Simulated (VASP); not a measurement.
```
CELL_PARAMETERS angstrom
5.49353 0.00000 0.00000
0.00000 5.49353 0.00000
0.00000 0.00000 10.41305
ATOMIC_POSITIONS crystal
Ca 0.00000 0.00000 0.75000
Ca 0.50000 0.50000 0.25000
Ca 0.00000 0.00000 0.25000
Ca 0.50000 0.50000 0.75000
Cu 0.50000 0.00000 0.00000
Cu 0.00000 0.50000 0.50000
Cu 0.00000 0.50000 0.00000
Cu 0.50000 0.00000 0.50000
F 0.32294 0.82294 0.12861
F 0.82294 0.32294 0.62861
F 0.82294 0.32294 0.37139
F 0.32294 0.82294 0.87139
F 0.17706 0.67706 0.37139
F 0.67706 0.17706 0.87139
F 0.32294 0.17706 0.37139
F 0.82294 0.67706 0.87139
F 0.67706 0.17706 0.12861
F 0.17706 0.67706 0.62861
F 0.32294 0.17706 0.62861
F 0.82294 0.67706 0.12861
F 0.17706 0.32294 0.12861
F 0.67706 0.82294 0.62861
F 0.17706 0.32294 0.87139
F 0.67706 0.82294 0.37139
```

Space group I4/mcm; a cell that goes back to a database of computed crystals (as listed there, or changed since), not necessarily the ambient phase; spin-polarised.

All numbers below come from Kohn-Sham DFT of a periodic cell, PBE, VASP PAW PBE potentials, recommended (VASP 6.6.1).

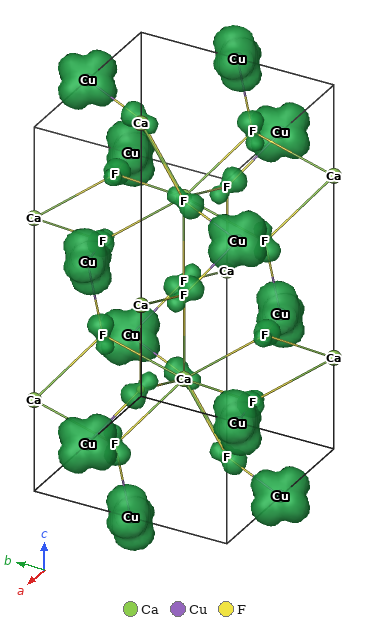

CaCuF₄. Isosurfaces of the spin density at +0.1 (green) and −0.1 e/Å³ (red), seen at an oblique angle. Sticks mark near contacts.

Core electrons are frozen (PAW), and the valence fields are smoothed inside the atomic spheres.

> Describe the spin distribution.

The largest spin moments sit on Cu: +0.7 μB (×4) in one cell of 24 atoms, with smaller moments on other sites: F (up to +0.07 μB): parallel moments (a ferromagnetic arrangement) in this solution. The cell of the calculation (12 atoms) carries 2.0 μB of net spin moment. Only one sign reaches the isovalue.

Time and hardware: the PBE single point behind this (12 atoms in its input) took 4.6 min (wall time) on one MPI rank of Intel Xeon 6975P-C (Granite Rapids). Command: `mpirun -np 1 vasp_std > vasp.out`. The host was shared with other jobs.
